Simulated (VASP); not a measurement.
**WO3: dielectric calculation (part 1 of 2)**

System: WO3 (P6/mmm, 12 atoms in the cell).
Method: Kohn-Sham DFT of a periodic cell, PBE, VASP PAW PBE potentials, recommended, no spin polarisation (VASP 6.6.1).

The structure derives from an entry of the Crystallography Open Database. It belongs to a series of runs on one base structure; here: grid = ENCUT=350 k=4x4x7 EDIFF=1e-08 PREC=Normal LREAL=False SIGMA=0.01.

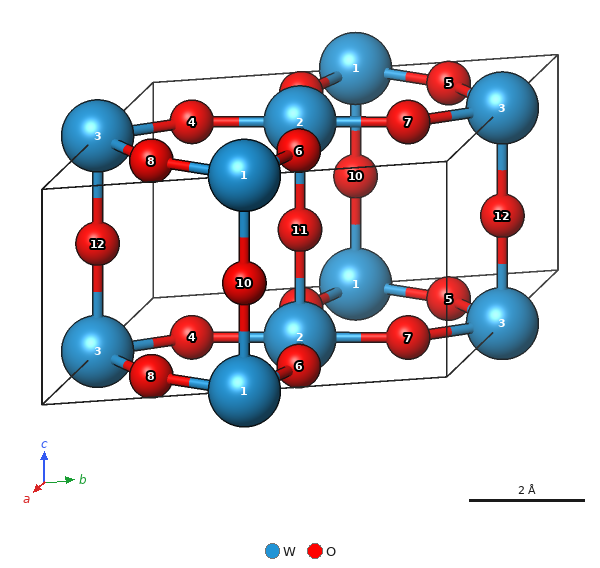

Figure 1. The structure (ball-and-stick view of the cell of the calculation, seen slightly off an axis; atoms are numbered from 1 in the order of the input).

**INCAR**
```
PREC = Normal ; ENCUT = 350
EDIFF = 1E-8 ; ISMEAR = 0
SIGMA = 0.01 ; LREAL = False
LASPH = True ; NELM = 100
ALGO = Normal ; ISIF = 2
LWAVE = False ; LCHARG = False
GGA = PE ; LEPSILON = True
```

**KPOINTS**
```
Automatic mesh
0
Gamma
  4 4 7
```

**POSCAR**
```
WO3
1.0
    7.2980000000      0.0000000000      0.0000000000
   -3.6490000000      6.3202533968      0.0000000000
    0.0000000000      0.0000000000      3.8990000000
W O
3 9
Direct
    0.0000000000      0.5000000000      0.0000000000
    0.5000000000      0.5000000000      0.0000000000
    0.5000000000      0.0000000000      0.0000000000
    0.4240000000      0.2120000000      0.0000000000
    0.2120000000      0.7880000000      0.0000000000
    0.7880000000      0.5760000000      0.0000000000
    0.5760000000      0.7880000000      0.0000000000
    0.7880000000      0.2120000000      0.0000000000
    0.2120000000      0.4240000000      0.0000000000
    0.0000000000      0.5000000000      0.5000000000
    0.5000000000      0.5000000000      0.5000000000
    0.5000000000      0.0000000000      0.5000000000
```

Machine: 1 thread of Intel Xeon (Emerald Rapids), 192 GiB of memory available, shared host.

Run as:
```bash
cat potpaw_PBE.64/W_sv/POTCAR potpaw_PBE.64/O/POTCAR > POTCAR
mpirun -np 1 vasp_std > vasp.out
```

**OSZICAR**
```
N       E                     dE             d eps       ncg     rms          rms(c)
DAV:   1     0.917007507662E+03    0.91701E+03   -0.46642E+04  1984   0.130E+03
DAV:   2    -0.640391236505E+02   -0.98105E+03   -0.94618E+03  2108   0.432E+02
DAV:   3    -0.134372365448E+03   -0.70333E+02   -0.69634E+02  2134   0.124E+02
DAV:   4    -0.135915643804E+03   -0.15433E+01   -0.15368E+01  2072   0.193E+01
DAV:   5    -0.135952848988E+03   -0.37205E-01   -0.37158E-01  2063   0.290E+00    0.813E+01
DAV:   6    -0.110422027773E+03    0.25531E+02   -0.12746E+02  2114   0.602E+01    0.210E+01
DAV:   7    -0.109726932542E+03    0.69510E+00   -0.13412E+01  1955   0.183E+01    0.190E+01
DAV:   8    -0.109207797281E+03    0.51914E+00   -0.29910E+00  2127   0.110E+01    0.399E+00
DAV:   9    -0.109095400132E+03    0.11240E+00   -0.31840E-01  2086   0.337E+00    0.914E-01
DAV:  10    -0.109093295009E+03    0.21051E-02   -0.30264E-02  2263   0.999E-01    0.496E-01
[... 118 further cycles ...]
RMM:   5    -0.459776649283E+01   -0.16592E-01   -0.39207E-03  3159   0.253E-01    0.673E-02
RMM:   6    -0.460195424768E+01   -0.41878E-02   -0.45366E-04  3387   0.862E-02    0.281E-02
RMM:   7    -0.460337586330E+01   -0.14216E-02   -0.51048E-05  3110   0.296E-02    0.724E-03
RMM:   8    -0.460372533050E+01   -0.34947E-03   -0.56926E-06  3227   0.102E-02    0.300E-03
RMM:   9    -0.460392727413E+01   -0.20194E-03   -0.90202E-07  3159   0.430E-03    0.119E-03
RMM:  10    -0.460396747206E+01   -0.40198E-04   -0.27791E-07  3276   0.185E-03    0.361E-04
RMM:  11    -0.460395888573E+01    0.85863E-05    0.44179E-07  3365   0.689E-04    0.169E-04
RMM:  12    -0.460395766043E+01    0.12253E-05    0.45310E-07  3381   0.267E-04    0.339E-05
RMM:  13    -0.460395715780E+01    0.50263E-06    0.29601E-07  2406   0.886E-05    0.114E-05
RMM:  14    -0.460395622504E+01    0.93276E-06    0.62068E-09   978   0.304E-05    0.388E-06
```

**Parts of OUTCAR**
```
PREC = Normal
   ENCUT = 350
   EDIFF = 1E-8
   ISMEAR = 0
   LREAL = False
   LASPH = True
   NELM = 100
   ISIF = 2
   GGA = PE
   LEPSILON = True

 Found     16 irreducible k-points:

 Following reciprocal coordinates:
            Coordinates               Weight
  0.000000  0.000000  0.000000      1.000000
  0.250000  0.000000  0.000000      6.000000
  0.500000  0.000000  0.000000      3.000000
  0.250000  0.250000  0.000000      6.000000
  0.000000  0.000000  0.142857      2.000000
  0.250000  0.000000  0.142857     12.000000
   k-points           NKPTS =     16   k-points in BZ     NKDIM =     16   number of bands    NBANDS=     57
   number of dos      NEDOS =    301   number of ions     NIONS =     12
   total plane-waves  NPLWV =  23328
   dimension x,y,z NGX =    36 NGY =   36 NGZ =   18
   dimension x,y,z NGXF=    72 NGYF=   72 NGZF=   36
   ions per type =               3   9
   NGX,Y,Z   is equivalent  to a cutoff of   8.20,  8.20,  7.67 a.u.
   NGXF,Y,Z  is equivalent  to a cutoff of  16.40, 16.40, 15.35 a.u.
 SYSTEM =  unknown system
   PREC   = normal    normal or accurate (medium, high low for compatibility)
   ISTART =      0    job   : 0-new  1-cont  2-samecut
   ICHARG =      2    charge: 1-file 2-atom 10-const
   ISPIN  =      1    spin polarized calculation?
   LNONCOLLINEAR =      F non collinear calculations
   LSORBIT =      F    spin-orbit coupling
   LASPH  =      T    aspherical Exc in radial PAW
   ENCUT  =  350.0 eV  25.72 Ry    5.07 a.u.  11.13 11.13  5.95*2*pi/ulx,y,z
   NELM   =    100;   NELMIN=  2; NELMDL= -5     # of ELM steps
   EDIFF  = 0.1E-07   stopping-criterion for ELM
   LREAL  =      F    real-space projection
   EDIFFG = 0.1E-06   stopping-criterion for IOM
   NSW    =      0    number of steps for IOM
   IBRION =     -1    ionic relax: 0-MD 1-quasi-New 2-CG
   NFREE  =      0    steps in history (QN), initial steepest desc. (CG)
   ISIF   =      2    stress and relaxation
   ISYM   =      2    0-nonsym 1-usesym 2-fastsym
   POTIM  = 0.5000    time-step for ionic-motion
   TEBEG  =    0.0;   TEEND  =   0.0 temperature during run
   PSTRESS=    0.0 pullay stress
   NELECT =      96.0000    total number of electrons
   NUPDOWN=      -1.0000    fix difference up-down
   EMIN   =  10.00;   EMAX   =-10.00  energy-range for DOS
   EFERMI =   0.00;   METHOD = LEGACY
   ISMEAR =     0;   SIGMA  =   0.01  broadening in eV -4-tet -1-fermi 0-gaus
   EFERMI_NEDOS =   21; number of points for ismear=-14 and -15
   IALGO  =     38    algorithm
   IMIX   =      4    mixing-type and parameters
     AMIX     =   0.40;   BMIX     =  1.00
     AMIX_MAG =   1.60;   BMIX_MAG =  1.00
  volume/ion in A,a.u.               =      14.99       101.14
  Fermi-wavevector in a.u.,A,eV,Ry     =   1.328010  2.509575 23.995382  1.763611
  Thomas-Fermi vector in A             =   2.457280
   LORBIT       =      0    0 simple, 1 ext, 2 COOP (PROOUT), +10 PAW based schemes
   GGA     = PE    functional components
   LHFCALC =     F    Hartree Fock is set to
   AEXX    =    0.0000 exact exchange contribution
   IVDW    =     0    specifies the selected vdW correction
   LEPSILON=     T    determine dielectric tensor
   LRPA    =     F    only Hartree local field effects (RPA)
 non-spin polarized calculation
 Gauss-broadening in eV      SIGMA  =   0.01
  energy-cutoff  :      350.00
  volume of cell :      179.84
 maximum number of plane-waves:      2700
   NGX = 23   NGY = 23   NGZ = 11

--------------------------------------- Ionic step        1  -------------------------------------------

 number of electron      95.9999730 magnetization

 E-fermi :   1.0858     XC(G=0):  -9.1453     alpha+bet : -8.5662

 val. band max:        0.8271668741   @ k =   0.0000   0.0000   0.4286
 cond. band min:       1.4840097884   @ k =   0.0000   0.0000   0.0000
 fundamental gap:      0.6568429142
 Fermi energy:         1.0857795844

 k-point     1 :       0.0000    0.0000    0.0000
  band No.  band energies     occupation
      1     -74.0431      2.00000
      2     -74.0411      2.00000
      3     -74.0411      2.00000
      4     -38.3465      2.00000
      5     -38.3340      2.00000
      6     -38.3340      2.00000
      7     -38.2507      2.00000
      8     -38.2098      2.00000
      9     -38.2098      2.00000
     10     -38.1503      2.00000
     11     -38.1426      2.00000
     12     -38.1426      2.00000
     13     -17.7892      2.00000
     14     -17.2840      2.00000
     15     -17.2840      2.00000
     16     -16.5623      2.00000
     17     -16.5623      2.00000
     18     -16.5465      2.00000
     19     -15.8020      2.00000
     20     -15.7177      2.00000
     21     -15.7177      2.00000
     22      -6.3484      2.00000
     23      -6.1710      2.00000
     24      -6.1710      2.00000
     25      -4.9772      2.00000
     26      -3.0745      2.00000
     27      -2.8609      2.00000
     28      -2.8608      2.00000
     29      -2.4310      2.00000
     30      -2.1007      2.00000
     31      -1.9771      2.00000
     32      -1.9665      2.00000
     33      -1.9664      2.00000
     34      -1.7039      2.00000
     35      -1.7039      2.00000
     36      -1.6658      2.00000
     37      -1.6658      2.00000
     38      -0.7777      2.00000
     39      -0.7776      2.00000
     40      -0.6389      2.00000
     41      -0.4667      2.00000
     42      -0.4665      2.00000
     43      -0.3905      2.00000
     44      -0.3905      2.00000
     45      -0.2148      2.00000
     46      -0.0700      2.00000
     47      -0.0326      2.00000
     48      -0.0321      2.00000
     49       1.4840      0.00000
     50       1.5982      0.00000
     51       1.5982      0.00000
     52       3.3182      0.00000
     53       3.3183      0.00000
     54       4.9706      0.00000
     55       5.0791      0.00000
     56       5.0791      0.00000
     57       5.2211      0.00000

 k-point     2 :       0.2500    0.0000    0.0000
  band No.  band energies     occupation
      1     -74.0429      2.00000
      2     -74.0414      2.00000
      3     -74.0411      2.00000
      4     -38.3386      2.00000
      5     -38.3230      2.00000
      6     -38.3208      2.00000
      7     -38.2602      2.00000
      8     -38.2293      2.00000
      9     -38.2138      2.00000
     10     -38.1493      2.00000
     11     -38.1436      2.00000
     12     -38.1426      2.00000
     13     -17.6603      2.00000
     14     -17.2231      2.00000
     15     -17.1083      2.00000
     16     -16.5899      2.00000
     17     -16.5597      2.00000
     18     -16.5323      2.00000
     19     -16.0552      2.00000
     20     -15.9773      2.00000
     21     -15.7425      2.00000
     22      -6.2540      2.00000
     23      -5.7195      2.00000
     24      -5.5526      2.00000
     25      -4.7545      2.00000
     26      -3.0053      2.00000
     27      -2.9068      2.00000
     28      -2.8882      2.00000
     29      -2.8231      2.00000
     30      -2.6935      2.00000
     31      -2.4783      2.00000
     32      -2.4579      2.00000
     33      -2.0106      2.00000
     34      -1.7498      2.00000
     35      -1.6402      2.00000
     36      -1.6305      2.00000
     37      -1.3079      2.00000
     38      -0.8636      2.00000
     39      -0.8056      2.00000
     40      -0.7233      2.00000
     41      -0.7060      2.00000
     42      -0.6790      2.00000
     43      -0.4427      2.00000
     44      -0.4388      2.00000
     45      -0.3080      2.00000
     46      -0.1489      2.00000
     47      -0.1480      2.00000
     48      -0.0443      2.00000
     49       1.5572      0.00000
     50       2.2903      0.00000
     51       2.2940      0.00000
     52       3.5104      0.00000
     53       3.7484      0.00000
     54       4.5733      0.00000
     55       4.6516      0.00000
     56       5.0454      0.00000
     57       5.2613      0.00000

 k-point     3 :       0.5000    0.0000    0.0000
  band No.  band energies     occupation
      1     -74.0425      2.00000
      2     -74.0418      2.00000
      3     -74.0411      2.00000
      4     -38.3373      2.00000
      5     -38.2936      2.00000
      6     -38.2853      2.00000
      7     -38.2846      2.00000
      8     -38.2689      2.00000
      9     -38.2170      2.00000
     10     -38.1477      2.00000
     11     -38.1452      2.00000
     12     -38.1426      2.00000
     13     -17.5437      2.00000
     14     -17.0061      2.00000
     15     -16.7994      2.00000
     16     -16.7108      2.00000
     17     -16.4961      2.00000
     18     -16.4638      2.00000
     19     -16.4302      2.00000
     20     -16.4243      2.00000
     21     -15.7460      2.00000
     22      -6.2481      2.00000
     23      -4.4667      2.00000
     24      -4.3757      2.00000
     25      -4.3530      2.00000
     26      -4.0546      2.00000
     27      -3.8764      2.00000
     28      -3.6235      2.00000
     29      -2.9584      2.00000
     30      -2.6565      2.00000
     31      -2.6353      2.00000
     32      -2.3529      2.00000
     33      -2.0461      2.00000
     34      -1.9849      2.00000
     35      -1.8633      2.00000
     36      -1.5697      2.00000
     37      -1.2780      2.00000
     38      -1.1741      2.00000
     39      -1.0711      2.00000
     40      -0.8090      2.00000
     41      -0.7790      2.00000
     42      -0.5766      2.00000
     43      -0.5418      2.00000
     44      -0.4152      2.00000
     45      -0.3213      2.00000
     46      -0.0625      2.00000
     47      -0.0054      2.00000
     48       0.0422      2.00000
     49       1.5591      0.00000
     50       3.4526      0.00000
     51       3.5180      0.00000
     52       3.5350      0.00000
     53       3.5700      0.00000
     54       3.6392      0.00000
     55       4.4148      0.00000
     56       4.9216      0.00000
     57       5.0393      0.00000

 k-point     4 :       0.2500    0.2500    0.0000
  band No.  band energies     occupation
      1     -74.0424      2.00000
      2     -74.0417      2.00000
      3     -74.0411      2.00000
      4     -38.3220      2.00000
      5     -38.3216      2.00000
      6     -38.2850      2.00000
      7     -38.2848      2.00000
      8     -38.2490      2.00000
      9     -38.2243      2.00000
     10     -38.1477      2.00000
     11     -38.1452      2.00000
     12     -38.1426      2.00000
     13     -17.4605      2.00000
     14     -17.1960      2.00000
     15     -16.7840      2.00000
     16     -16.7211      2.00000
     17     -16.5451      2.00000
     18     -16.4489      2.00000
     19     -16.4426      2.00000
     20     -16.0176      2.00000
     21     -16.0048      2.00000
     22      -5.7376      2.00000
     23      -5.5948      2.00000
     24      -4.4452      2.00000
     25      -4.1857      2.00000
     26      -4.1295      2.00000
     27      -3.5339      2.00000
     28      -2.8795      2.00000
     29      -2.7889      2.00000
     30      -2.6903      2.00000
     31      -2.5996      2.00000
     32      -2.4930      2.00000
     33      -2.3936      2.00000
     34      -2.2237      2.00000
     35      -1.9955      2.00000
     36      -1.5301      2.00000
     37      -1.1964      2.00000
     38      -1.0431      2.00000
     39      -0.8327      2.00000
     40      -0.7698      2.00000
     41      -0.6691      2.00000
     42      -0.6585      2.00000
     43      -0.6263      2.00000
     44      -0.4897      2.00000
     45      -0.3122      2.00000
     46      -0.3002      2.00000
     47      -0.1615      2.00000
     48       0.1197      2.00000
     49       2.2312      0.00000
     50       2.3443      0.00000
     51       3.4185      0.00000
     52       3.5429      0.00000
     53       3.5506      0.00000
```
